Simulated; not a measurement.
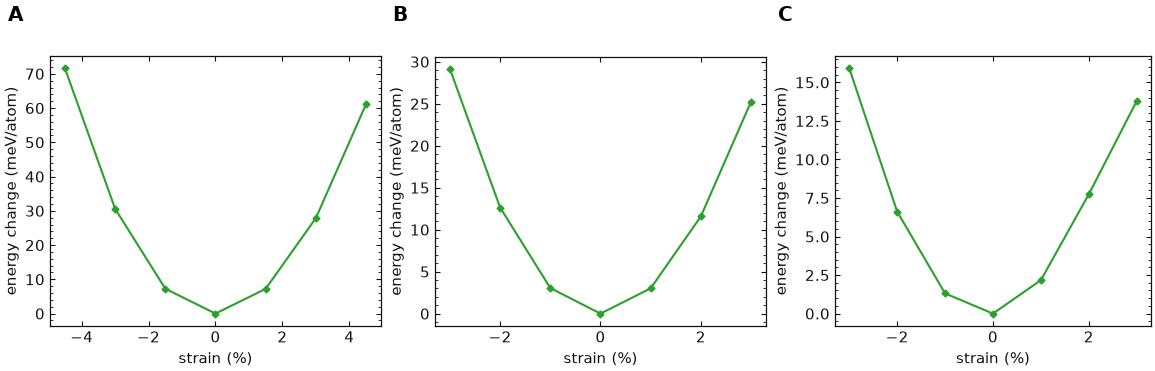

Each panel shows the energy change against strain for one of these solids: HfGeS, P4/nmm (No. 129), 16.9 Å³/atom, strain kind biaxial ab; ScB₂, P6/mmm (No. 191), 9.8 Å³/atom, strain kind biaxial ab; ScPt, Pm-3m (No. 221), 17.3 Å³/atom, strain kind biaxial ab.

Calculation: energy, stress and cell of a relaxed crystal along a series of strains, atoms and what the cell freedom names relaxed within the symmetry; stress is positive in compression; plane waves with PAW datasets, Γ-centred k mesh; energies extrapolated to zero smearing. Level: PBEsol, no spin polarisation.

Q: Match the panels to the solids.

A: A is ScB₂ (energy change from 0.00 meV/atom to 71.64 meV/atom); B is HfGeS (energy change from 0.00 meV/atom to 29.14 meV/atom); C is ScPt (energy change from 0.00 meV/atom to 15.92 meV/atom).

For ScB₂, limits of the calculation: given cell holds a small stress on this mesh.

For ScPt, limits of the calculation: given cell holds a small stress on this mesh; stress is not monotonic along the series.

Wall times with 2 to 6 atoms in the input: PBEsol single point (3 runs), 5.2 to 29 s each; PBEsol cell relaxation (18 runs), 16 s to 1.8 min each. They ran on one thread of various Arm Neoverse and Intel Xeon processors. The times give a sense of scale, and aren't a controlled comparison. The hosts were shared with other jobs. The program was a development build.
